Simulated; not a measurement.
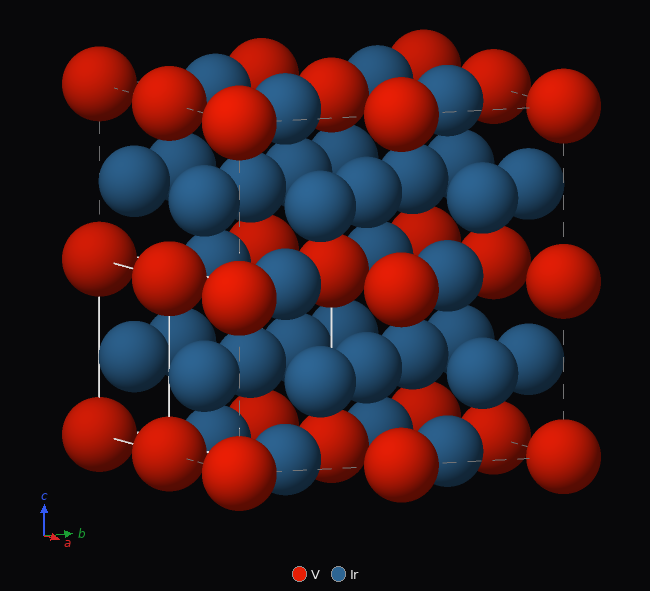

Structure drawing (spheres-only), viewed slightly off an axis. The structure is repeated 2×2×2 times; solid lines mark one conventional unit cell. Cell: a = 3.815 Å, b = 3.815 Å, c = 3.815 Å, α = 90.00°, β = 90.00°, γ = 90.00°.

Characterise what is shown.

The stoichiometry is VIr3. The lattice is primitive cubic and the space group Pm-3m (No. 221). The structure is of the kind named Cu₃Au (L1₂) type. Cell content: 1 V, 3 Ir, that is 1 formula unit. Around each V lie twelve Ir in a cuboctahedral arrangement at about 2.7 Å. Ir is coordinated by eight Ir and four V in a cuboctahedral arrangement (about 2.7 Å to Ir, 2.7 Å to V).

The geometry is that of a structure as deposited in the Crystallography Open Database, scaled to 100.2 % of the listed volume, without relaxation. The program was used for an electronic-structure calculation on it.

The run behind this (4 atoms in its input) needed 43 s (wall time) on one thread (processor not recorded). The program was a development build.
